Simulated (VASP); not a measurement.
**IrO$_{2}$: optical-spectrum calculation (part 4 of 4)**

Continued. System: IrO$_{2}$ (P4₂/mnm, 6 atoms in the cell). Method: Kohn-Sham DFT of a periodic cell, PBE, spin-orbit coupling, VASP PAW PBE potentials, recommended, no spin polarisation (VASP 6.6.1); cutoff 520 eV, 10×10×16 k-mesh, Gaussian smearing of 0.05 eV. The structure derives from an entry of the Crystallography Open Database.

Geometry of the input (Å; fractional positions):
```
4.4838  0.0000  0.0000
-0.0000  4.4838  0.0000
0.0000  0.0000  3.1638
Ir 0.0000  0.0000  0.0000
Ir 0.5000  0.5000  0.5000
O  0.3089  0.3089  0.0000
O  0.1911  0.8089  0.5000
O  0.6911  0.6911  0.0000
O  0.8089  0.1911  0.5000
```

Parts of OUTCAR, continued:
```
  frequency dependent      REAL DIELECTRIC FUNCTION (independent particle, no local field effects) current-current
     E(ev)        X           Y           Z          XY          YZ          ZX
  --------------------------------------------------------------------------------------------------------------
     0.00000   -25.14056   -25.14056    33.57676    -0.00000     0.00000     0.00000
     0.72900    -4.64801    -4.64801     3.21885    -0.00000     0.00000     0.00000
     1.45800     3.24546     3.24546     2.12647    -0.00000     0.00000     0.00000
     2.18700     6.30384     6.30384     2.25727     0.00000     0.00000     0.00000
     2.91600     8.54205     8.54205     6.26673    -0.00000     0.00000     0.00000
     3.64500     4.33120     4.33120     8.22756    -0.00000     0.00000     0.00000
     4.37400     4.15465     4.15465     8.05819    -0.00000     0.00000     0.00000
     5.10300     4.14825     4.14825     9.02914    -0.00000     0.00000     0.00000
     5.83200     3.70373     3.70373     5.12324    -0.00000     0.00000     0.00000
     6.56100     3.01684     3.01684     1.19641     0.00000     0.00000     0.00000
     7.29000     0.99345     0.99345    -0.57295     0.00000     0.00000     0.00000
     8.01900    -1.10499    -1.10499    -1.94826    -0.00000     0.00000     0.00000
     8.74800     1.03630     1.03630    -1.01229     0.00000     0.00000     0.00000
     9.47700    -0.13109    -0.13109    -1.37532     0.00000     0.00000     0.00000
    10.20600     0.99924     0.99924    -1.44026    -0.00000     0.00000     0.00000
    10.93500     1.54618     1.54618    -0.70090     0.00000     0.00000     0.00000
    11.66400     1.26575     1.26575    -0.00066     0.00000     0.00000     0.00000
    12.39300     0.89511     0.89511     0.15306     0.00000     0.00000     0.00000
    13.12200     1.07753     1.07753     0.31675     0.00000     0.00000     0.00000
    13.85100     1.23475     1.23475     1.21125     0.00000     0.00000     0.00000
    14.58000     1.32712     1.32712     1.62563    -0.00000     0.00000     0.00000
    15.30899     1.09970     1.09970     1.85327    -0.00000     0.00000     0.00000
    16.03799     1.08381     1.08381     1.77575    -0.00000     0.00000     0.00000
    16.76699     0.64643     0.64643     0.72474    -0.00000     0.00000     0.00000
    17.49599     0.65640     0.65640     0.23400     0.00000     0.00000     0.00000
    18.22499     0.18892     0.18892    -0.50151    -0.00000     0.00000     0.00000
    18.95399     0.12294     0.12294    -0.13830    -0.00000     0.00000     0.00000
    19.68299     0.08188     0.08188    -0.03067    -0.00000     0.00000     0.00000
    20.41199     0.12806     0.12806     0.10146     0.00000     0.00000     0.00000
    21.14099     0.43457     0.43457     0.10621     0.00000     0.00000     0.00000
    21.86999     0.43784     0.43784     0.59532    -0.00000     0.00000     0.00000
    22.59899     0.51504     0.51504     0.59214    -0.00000     0.00000     0.00000
    23.32799     0.64784     0.64784     0.34357     0.00000     0.00000     0.00000
    24.05699     0.42755     0.42755     0.46636     0.00000     0.00000     0.00000
    24.78599     0.43853     0.43853    -0.30985    -0.00000     0.00000     0.00000
    25.51499     0.31350     0.31350    -0.21791     0.00000     0.00000     0.00000
    26.24399     0.23382     0.23382     0.07563     0.00000     0.00000     0.00000
    26.97299     0.22297     0.22297     0.50040     0.00000     0.00000     0.00000
    27.70199     0.42136     0.42136     0.34566    -0.00000     0.00000     0.00000
    28.43099     0.41879     0.41879     0.10502     0.00000     0.00000     0.00000
    29.15999     0.41603     0.41603     0.05860    -0.00000     0.00000     0.00000
    29.88899     0.53003     0.53003     0.25155    -0.00000     0.00000     0.00000
    30.61799     0.50629     0.50629     0.42263     0.00000     0.00000     0.00000
    31.34699     0.64029     0.64029     0.31939    -0.00000     0.00000     0.00000
    32.07599     0.74143     0.74143     0.49512     0.00000     0.00000     0.00000
    32.80499     0.59090     0.59090     0.76818     0.00000     0.00000     0.00000
    33.53399     0.63805     0.63805     0.76678    -0.00000     0.00000     0.00000
    34.26299     0.26321     0.26321    -0.25998     0.00000     0.00000     0.00000
    34.99199     0.01363     0.01363     0.10617     0.00000     0.00000     0.00000
    35.72099     0.12335     0.12335     0.08841    -0.00000     0.00000     0.00000
    36.44999     0.27555     0.27555     0.15197    -0.00000     0.00000     0.00000
    37.17899     0.10336     0.10336     0.17044     0.00000     0.00000     0.00000
    37.90799     0.01002     0.01002     0.16533    -0.00000     0.00000     0.00000
    38.63699     0.05251     0.05251     0.22729    -0.00000     0.00000     0.00000
    39.36599     0.17861     0.17861     0.40104     0.00000     0.00000     0.00000
    40.09499    -0.01970    -0.01970     0.41502    -0.00000     0.00000     0.00000
    40.82399    -0.00631    -0.00631    -0.01403    -0.00000     0.00000     0.00000
    41.55299     0.05107     0.05107    -0.01948     0.00000     0.00000     0.00000
    42.28199     0.14072     0.14072     0.05142     0.00000     0.00000     0.00000
    43.01099     0.14095     0.14095     0.12886    -0.00000     0.00000     0.00000
    43.73999     0.17884     0.17884     0.21245     0.00000     0.00000     0.00000
    44.46899     0.24368     0.24368     0.28000    -0.00000     0.00000     0.00000
    45.19798     0.27160     0.27160     0.31313    -0.00000     0.00000     0.00000
    45.92698     0.29606     0.29606     0.35375    -0.00000     0.00000     0.00000
    46.65598     0.35489     0.35489     0.40163    -0.00000     0.00000     0.00000
    47.38498     0.39523     0.39523     0.43906    -0.00000     0.00000     0.00000
    48.11398     0.44834     0.44834     0.48721    -0.00000     0.00000     0.00000
    48.84298     0.48341     0.48341     0.50432    -0.00000     0.00000     0.00000
    49.57198     0.51689     0.51689     0.53823    -0.00000     0.00000     0.00000
    50.30098     0.55107     0.55107     0.56453    -0.00000     0.00000     0.00000
    51.02998     0.58776     0.58776     0.60936    -0.00000     0.00000     0.00000
    51.75898     0.58631     0.58631     0.60571    -0.00000     0.00000     0.00000
    52.48798     0.57044     0.57044     0.59481    -0.00000     0.00000     0.00000
    53.21698     0.59216     0.59216     0.58703    -0.00000     0.00000     0.00000
    53.94598     0.61373     0.61373     0.60715    -0.00000     0.00000     0.00000
    54.67498     0.63309     0.63309     0.61122    -0.00000     0.00000     0.00000
    55.40398     0.64289     0.64289     0.62256     0.00000     0.00000     0.00000
    56.13298     0.65143     0.65143     0.64051     0.00000     0.00000     0.00000
    56.86198     0.65871     0.65871     0.65346     0.00000     0.00000     0.00000
    57.59098     0.66245     0.66245     0.66358    -0.00000     0.00000     0.00000
    58.31998     0.67642     0.67642     0.68019    -0.00000     0.00000     0.00000
    59.04898     0.69060     0.69060     0.69366    -0.00000     0.00000     0.00000
    59.77798     0.70373     0.70373     0.70537    -0.00000     0.00000     0.00000
    60.50698     0.71457     0.71457     0.71588    -0.00000     0.00000     0.00000
    61.23598     0.72448     0.72448     0.72544    -0.00000     0.00000     0.00000
    61.96498     0.73356     0.73356     0.73429    -0.00000     0.00000     0.00000
    62.69398     0.74199     0.74199     0.74256    -0.00000     0.00000     0.00000
    63.42298     0.74990     0.74990     0.75032    -0.00000     0.00000     0.00000
    64.15198     0.75735     0.75735     0.75765    -0.00000     0.00000     0.00000
    64.88098     0.76439     0.76439     0.76459    -0.00000     0.00000     0.00000
    65.60998     0.77106     0.77106     0.77117    -0.00000     0.00000     0.00000
    66.33898     0.77741     0.77741     0.77743    -0.00000     0.00000     0.00000
    67.06798     0.78345     0.78345     0.78339    -0.00000     0.00000     0.00000
    67.79698     0.78921     0.78921     0.78909    -0.00000     0.00000     0.00000
    68.52598     0.79471     0.79471     0.79452    -0.00000     0.00000     0.00000
    69.25498     0.79997     0.79997     0.79973    -0.00000     0.00000     0.00000
    69.98398     0.80501     0.80501     0.80471    -0.00000     0.00000     0.00000
    70.71298     0.80984     0.80984     0.80949    -0.00000     0.00000     0.00000
    71.44198     0.81447     0.81447     0.81408    -0.00000     0.00000     0.00000
    72.17098     0.81892     0.81892     0.81849    -0.00000     0.00000     0.00000

 Spin-Orbit-Coupling matrix elements

 Ion:    1  E_soc:     -0.9818785
 l=   1
     0.0000000    -0.0303544    -0.0287533
    -0.0303544     0.0000000    -0.0303544
    -0.0287533    -0.0303544     0.0000000
 l=   2
     0.0000000    -0.0271096     0.0000000    -0.0271096    -0.1014963
    -0.0271096     0.0000000    -0.0771113    -0.0246412    -0.0334489
     0.0000000    -0.0771113     0.0000000    -0.0771113     0.0000000
    -0.0271096    -0.0246412    -0.0771113     0.0000000    -0.0334489
    -0.1014963    -0.0334489     0.0000000    -0.0334489     0.0000000
 l=   3
     0.0000000     0.0000000     0.0000000     0.0000000     0.0000000     0.0000000     0.0000000
     0.0000000     0.0000000     0.0000000     0.0000000     0.0000000     0.0000000     0.0000000
     0.0000000     0.0000000     0.0000000     0.0000000     0.0000000     0.0000000     0.0000000
     0.0000000     0.0000000     0.0000000     0.0000000     0.0000000     0.0000000     0.0000000
     0.0000000     0.0000000     0.0000000     0.0000000     0.0000000     0.0000000     0.0000000
     0.0000000     0.0000000     0.0000000     0.0000000     0.0000000     0.0000000     0.0000000
     0.0000000     0.0000000     0.0000000     0.0000000     0.0000000     0.0000000     0.0000000

 Ion:    2  E_soc:     -0.9818785
 l=   1
     0.0000000    -0.0303544    -0.0287533
    -0.0303544     0.0000000    -0.0303544
    -0.0287533    -0.0303544     0.0000000
 l=   2
     0.0000000    -0.0271096     0.0000000    -0.0271096    -0.1014963
    -0.0271096     0.0000000    -0.0771113    -0.0246412    -0.0334489
     0.0000000    -0.0771113     0.0000000    -0.0771113     0.0000000
    -0.0271096    -0.0246412    -0.0771113     0.0000000    -0.0334489
    -0.1014963    -0.0334489     0.0000000    -0.0334489     0.0000000
 l=   3
     0.0000000     0.0000000     0.0000000     0.0000000     0.0000000     0.0000000     0.0000000
     0.0000000     0.0000000     0.0000000     0.0000000     0.0000000     0.0000000     0.0000000
     0.0000000     0.0000000     0.0000000     0.0000000     0.0000000     0.0000000     0.0000000
     0.0000000     0.0000000     0.0000000     0.0000000     0.0000000     0.0000000     0.0000000
     0.0000000     0.0000000     0.0000000     0.0000000     0.0000000     0.0000000     0.0000000
     0.0000000     0.0000000     0.0000000     0.0000000     0.0000000     0.0000000     0.0000000
     0.0000000     0.0000000     0.0000000     0.0000000     0.0000000     0.0000000     0.0000000

 Ion:    3  E_soc:     -0.0000141
 l=   1
     0.0000000     0.0000081    -0.0000232
     0.0000081     0.0000000     0.0000081
    -0.0000232     0.0000081     0.0000000
 l=   2
     0.0000000     0.0000000     0.0000000     0.0000000     0.0000000
     0.0000000     0.0000000     0.0000000     0.0000000     0.0000000
     0.0000000     0.0000000     0.0000000     0.0000000     0.0000000
     0.0000000     0.0000000     0.0000000     0.0000000     0.0000000
     0.0000000     0.0000000     0.0000000     0.0000000     0.0000000
 l=   3
     0.0000000     0.0000000     0.0000000     0.0000000     0.0000000     0.0000000     0.0000000
     0.0000000     0.0000000     0.0000000     0.0000000     0.0000000     0.0000000     0.0000000
     0.0000000     0.0000000     0.0000000     0.0000000     0.0000000     0.0000000     0.0000000
     0.0000000     0.0000000     0.0000000     0.0000000     0.0000000     0.0000000     0.0000000
     0.0000000     0.0000000     0.0000000     0.0000000     0.0000000     0.0000000     0.0000000
     0.0000000     0.0000000     0.0000000     0.0000000     0.0000000     0.0000000     0.0000000
     0.0000000     0.0000000     0.0000000     0.0000000     0.0000000     0.0000000     0.0000000

 Ion:    4  E_soc:     -0.0000141
 l=   1
     0.0000000     0.0000081    -0.0000232
     0.0000081     0.0000000     0.0000081
    -0.0000232     0.0000081     0.0000000
 l=   2
     0.0000000     0.0000000     0.0000000     0.0000000     0.0000000
     0.0000000     0.0000000     0.0000000     0.0000000     0.0000000
     0.0000000     0.0000000     0.0000000     0.0000000     0.0000000
     0.0000000     0.0000000     0.0000000     0.0000000     0.0000000
     0.0000000     0.0000000     0.0000000     0.0000000     0.0000000
 l=   3
     0.0000000     0.0000000     0.0000000     0.0000000     0.0000000     0.0000000     0.0000000
     0.0000000     0.0000000     0.0000000     0.0000000     0.0000000     0.0000000     0.0000000
     0.0000000     0.0000000     0.0000000     0.0000000     0.0000000     0.0000000     0.0000000
     0.0000000     0.0000000     0.0000000     0.0000000     0.0000000     0.0000000     0.0000000
     0.0000000     0.0000000     0.0000000     0.0000000     0.0000000     0.0000000     0.0000000
     0.0000000     0.0000000     0.0000000     0.0000000     0.0000000     0.0000000     0.0000000
     0.0000000     0.0000000     0.0000000     0.0000000     0.0000000     0.0000000     0.0000000

 Ion:    5  E_soc:     -0.0000141
 l=   1
     0.0000000     0.0000081    -0.0000232
     0.0000081     0.0000000     0.0000081
    -0.0000232     0.0000081     0.0000000
 l=   2
     0.0000000     0.0000000     0.0000000     0.0000000     0.0000000
     0.0000000     0.0000000     0.0000000     0.0000000     0.0000000
     0.0000000     0.0000000     0.0000000     0.0000000     0.0000000
     0.0000000     0.0000000     0.0000000     0.0000000     0.0000000
     0.0000000     0.0000000     0.0000000     0.0000000     0.0000000
 l=   3
     0.0000000     0.0000000     0.0000000     0.0000000     0.0000000     0.0000000     0.0000000
     0.0000000     0.0000000     0.0000000     0.0000000     0.0000000     0.0000000     0.0000000
     0.0000000     0.0000000     0.0000000     0.0000000     0.0000000     0.0000000     0.0000000
     0.0000000     0.0000000     0.0000000     0.0000000     0.0000000     0.0000000     0.0000000
     0.0000000     0.0000000     0.0000000     0.0000000     0.0000000     0.0000000     0.0000000
     0.0000000     0.0000000     0.0000000     0.0000000     0.0000000     0.0000000     0.0000000
     0.0000000     0.0000000     0.0000000     0.0000000     0.0000000     0.0000000     0.0000000

 Ion:    6  E_soc:     -0.0000141
 l=   1
     0.0000000     0.0000081    -0.0000232
     0.0000081     0.0000000     0.0000081
    -0.0000232     0.0000081     0.0000000
 l=   2
     0.0000000     0.0000000     0.0000000     0.0000000     0.0000000
     0.0000000     0.0000000     0.0000000     0.0000000     0.0000000
     0.0000000     0.0000000     0.0000000     0.0000000     0.0000000
     0.0000000     0.0000000     0.0000000     0.0000000     0.0000000
     0.0000000     0.0000000     0.0000000     0.0000000     0.0000000
 l=   3
     0.0000000     0.0000000     0.0000000     0.0000000     0.0000000     0.0000000     0.0000000
     0.0000000     0.0000000     0.0000000     0.0000000     0.0000000     0.0000000     0.0000000
     0.0000000     0.0000000     0.0000000     0.0000000     0.0000000     0.0000000     0.0000000
     0.0000000     0.0000000     0.0000000     0.0000000     0.0000000     0.0000000     0.0000000
     0.0000000     0.0000000     0.0000000     0.0000000     0.0000000     0.0000000     0.0000000
     0.0000000     0.0000000     0.0000000     0.0000000     0.0000000     0.0000000     0.0000000
     0.0000000     0.0000000     0.0000000     0.0000000     0.0000000     0.0000000     0.0000000

 total charge

# of ion       s       p       d       tot
------------------------------------------
    1        0.632   0.853   6.873   8.357
    2        0.632   0.853   6.873   8.357
    3        1.555   3.467   0.000   5.022
    4        1.555   3.467   0.000   5.022
    5        1.555   3.467   0.000   5.022
    6        1.555   3.467   0.000   5.022
--------------------------------------------------
tot          7.483  15.574  13.745  36.802

 magnetization (x)

# of ion       s       p       d       tot
------------------------------------------
    1        0.000   0.000   0.000   0.000
    2        0.000   0.000   0.000   0.000
    3        0.000   0.000   0.000   0.000
    4        0.000   0.000   0.000   0.000
    5        0.000   0.000   0.000   0.000
    6        0.000   0.000   0.000   0.000
--------------------------------------------------
tot          0.000   0.000   0.000   0.000

 magnetization (y)

# of ion       s       p       d       tot
------------------------------------------
    1        0.000   0.000   0.000   0.000
    2        0.000   0.000   0.000   0.000
    3        0.000   0.000   0.000   0.000
    4        0.000   0.000   0.000   0.000
    5        0.000   0.000   0.000   0.000
    6        0.000   0.000   0.000   0.000
--------------------------------------------------
tot          0.000   0.000   0.000   0.000

 magnetization (z)

# of ion       s       p       d       tot
------------------------------------------
    1       -0.000   0.000   0.000   0.000
    2        0.000   0.000  -0.000  -0.000
    3        0.000   0.000   0.000   0.000
    4        0.000   0.000   0.000   0.000
    5        0.000   0.000   0.000   0.000
    6        0.000   0.000   0.000   0.000
--------------------------------------------------
tot         -0.000   0.000   0.000   0.000
```

CONTCAR:
```
IrO2
   1.00000000000000
     4.4837704648000001    0.0000000000000000    0.0000000000000000
     0.0000000000000000    4.4837704648000001    0.0000000000000000
     0.0000000000000000    0.0000000000000000    3.1637946960000001
  Ir              O
     2     4
Direct
     0.0000000000000000    0.0000000000000000    0.0000000000000000
     0.5000000000000000    0.5000000000000000    0.5000000000000000
     0.3088508816894304    0.3088508816894304    0.0000000000000000
     0.1911491183105696    0.8088508816894304    0.5000000000000000
     0.6911491183105696    0.6911491183105696    0.0000000000000000
     0.8088508816894304    0.1911491183105696    0.5000000000000000

  0.00000000E+00  0.00000000E+00  0.00000000E+00
  0.00000000E+00  0.00000000E+00  0.00000000E+00
  0.00000000E+00  0.00000000E+00  0.00000000E+00
  0.00000000E+00  0.00000000E+00  0.00000000E+00
  0.00000000E+00  0.00000000E+00  0.00000000E+00
  0.00000000E+00  0.00000000E+00  0.00000000E+00
```

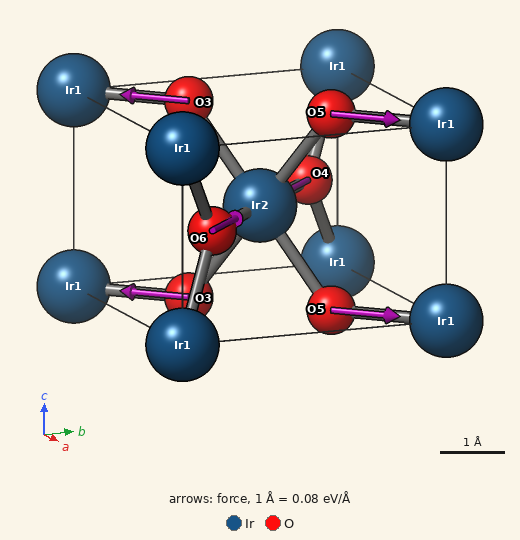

Figure 1. Forces on the atoms as pink arrows (ball-and-stick view of the cell of the calculation, seen slightly off an axis; atoms are numbered from 1 in the order of the input). The largest act on all 4 O atoms (0.10 eV/Å). The geometry is not a stationary point of this energy.

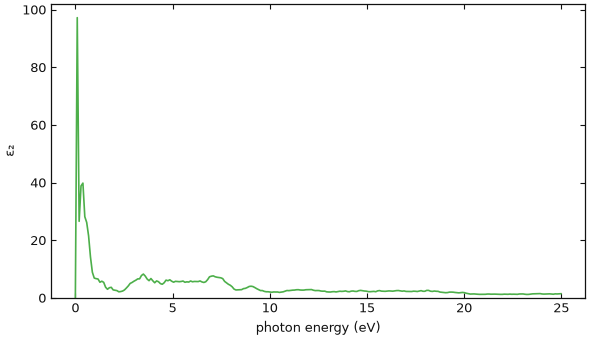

Figure 2. Imaginary part of the dielectric function (first component that the program prints). The highest peak, 97.2, lies at 0.10 eV.

Time and hardware: the VASP run behind this (6 atoms in its input) took 9.3 min of wall time on 4 MPI ranks of Intel Xeon 6975P-C (Granite Rapids). Launch command: `mpirun -np 4 vasp_ncl > vasp.out`. The host was shared with other jobs, which can slow a run.
